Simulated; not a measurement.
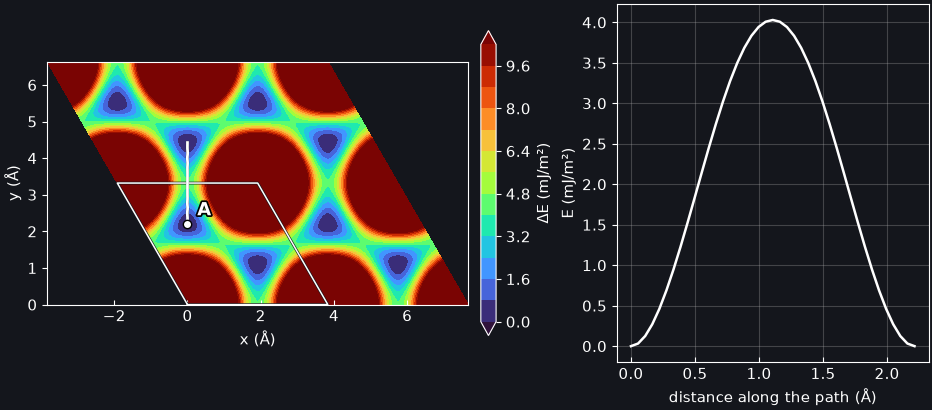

A bilayer of two Y₂CI₂ sheets, the upper one turned by 180 degrees about the normal (10 atoms in the cell). The upper layer of a bilayer is slid over the lower one; relaxed at each slide: nothing; the origin of the map has I6 above I5; the distance between the facing planes is held at 3.98 Å. Places are given modulo a cell vector. The map is drawn in real space over the plane of the slide. The grid has 6 × 6 points; 7 points were computed and 29 follow by symmetry. Energies: mJ/m², counted from the lowest grid point. At a held distance the lowest stacking need not be the one that binds best once the distance relaxes. Theory: DFT PBE+D3(BJ), scalar-relativistic, plane waves, PAW. Settings: cutoff 420 eV, k-mesh 9×9×1, gaussian smearing 0.05 eV, no spin polarisation.

In the figure: filled contours, a line along the lowest path, the outline of one cell of the 2 × 2 shown, one colour for all values above the top of the scale, the energy along the path at the right, the start A. Between grid points the surface is interpolated.

Question: Describe the path and its barrier.

Answer: The easiest path leads from the well at (2/6, 4/6) of the cell vectors to a well of about the same depth at (4/6, 2/6) of the cell vectors. Its highest point lies about 4 mJ/m² above the bottom of the first well on the interpolated surface, at (3/6, 0/6) of the cell vectors. This is the barrier on the constrained surface; relaxing the other coordinates would change it.

Time and hardware: a run of the calculation behind this (10 atoms in its input) took 11 min of wall time on one thread of Arm Neoverse V2. Launch command: `dft run input.yaml --threads 1 --pin off --max-ram 3072MiB --backend cpu --events-out ev --progress --plain --runs-dir out`. The host was shared with other jobs. The program was a development build.
